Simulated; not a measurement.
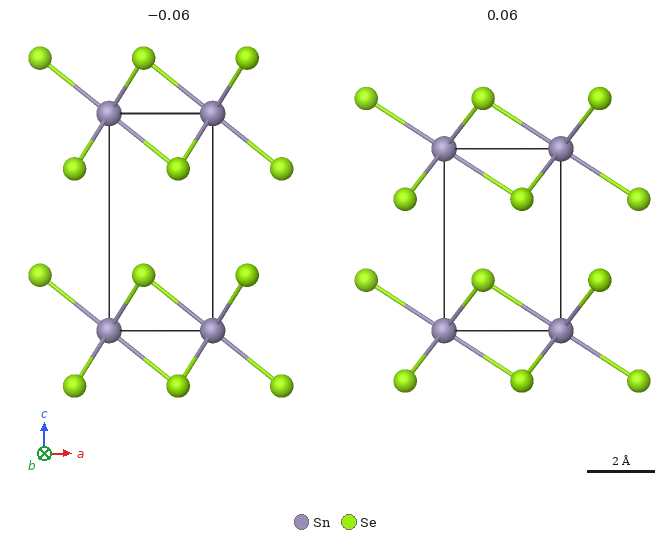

Solid SnSe₂ (set up in P-3m1), under biaxial strain in the a–b plane (c and atoms relaxed), with energies (extrapolated to zero smearing) counted from the relaxed crystal, which is the row at zero. The picture shows the first and the last member. A ball-and-stick model of the cell of the calculation, seen along the b axis.

Computed with an electronic-structure code: DFT PBEsol, scalar-relativistic, plane waves, PAW. (plane-wave cutoff 420 eV; k-point mesh 12 × 12 × 6; occupations gaussian; smearing width 0.02 eV; no spin polarisation; force threshold 0.008 eV/Å)

```csv
strain,energy (meV/atom),a (Å),c (Å)
−0.06,82.11,3.588,6.514
−0.04,?,?,?
−0.02,8.02,3.741,6.301
0.0,0.00,3.817,6.155
0.02,6.77,3.894,5.981
0.04,24.78,3.970,5.749
0.06,48.51,4.046,5.452
```

> One row is withheld. What does the calculation give there?

A parabola through three neighbouring rows (−0.06, −0.02, 0.0) gives, with Lagrange weights, (0.3333)(82.11) + (1.0000)(8.02) + (−0.3333)(0.00) = 35.39 meV/atom. The calculation gives 34.20 meV/atom (a = 3.665 Å, c = 6.422 Å). The estimate is 1.19 meV/atom too high. From the first member to the last: Se–Sn 2.656 → 2.783 Å.

The whole series:

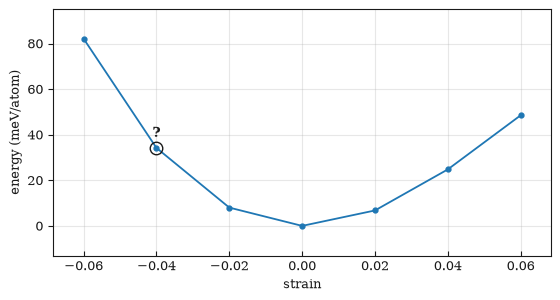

Limits of the set-up: without a dispersion correction the spacing of layers or molecules that only dispersion holds together is unreliable.

Wall-clock times with 3 atoms in the input, where recorded: PBEsol single point, 11 s; PBEsol cell relaxation (6 runs), 72 s to 2.1 min each. They ran on one thread of Arm Neoverse V2. Launch command: `dft run input.yaml --threads 1 --pin off --max-ram 2560MiB --backend cpu --events-out ev --progress --plain --runs-dir out`. The times give a sense of scale, and aren't a controlled comparison. The hosts were shared with other jobs. The program was a development build.
